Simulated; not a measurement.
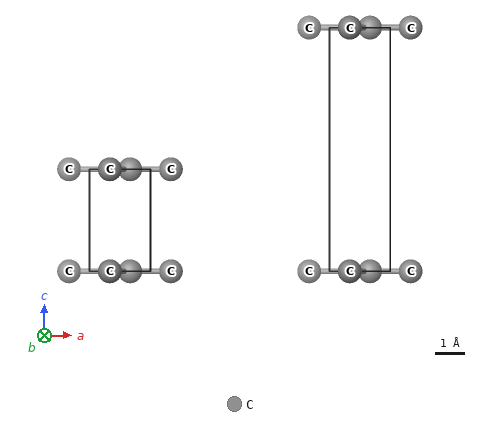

Two geometries of solid C (set up in P6/mmm), drawn at one scale. One is the start of a relaxation, the other its converged end. Style: ball-and-stick. Shown: the cell of the calculation, along the b axis.

All numbers below come from DFT PBE+D3(BJ), scalar-relativistic, plane waves, PAW. Settings: plane-wave cutoff 420 eV; k-point mesh 18 × 18 × 6; occupations gaussian; smearing width 0.1 eV; no spin polarisation; cell and atoms relaxed; force threshold 0.005 eV/Å; at most 80 steps.

### Which geometry has the lower energy?

The left one is the relaxed one. The atoms keep their places relative to the cell (all moves are under 0.005 Å). The volume changes by −57.9 %, with a = b 2.456 → 2.465 Å (+0.3 %), c 8.524 → 3.567 Å (−58.1 %). Among the contacts that change: C–C 1.418 → 1.423 Å. The space group stays P6/mmm (No. 191). After 27 accepted moves (39 points after the start) the energy has fallen by 45.4 meV per atom. All forces vanish by symmetry, so only the cell relaxes. The pressure goes from 1.31 to −0.02 GPa. The SCF was repeated 12 times at an unchanged geometry on a basis and grid sized afresh for the cell, which shifted the energy by 2.2 meV per atom at most.

A run of the PBE+D3(BJ) cell relaxation behind this (2 atoms in its input) took 27 s of wall time on 4 threads of AMD EPYC 7B13 (Zen 3), with a peak memory of 0.42 GiB. The command was `dft run input.yaml --threads 4 --pin off --max-ram 8192MiB --backend cpu --events-out ev --progress --plain --runs-dir out`. The host was shared, so the time is rough. The program was a development build.
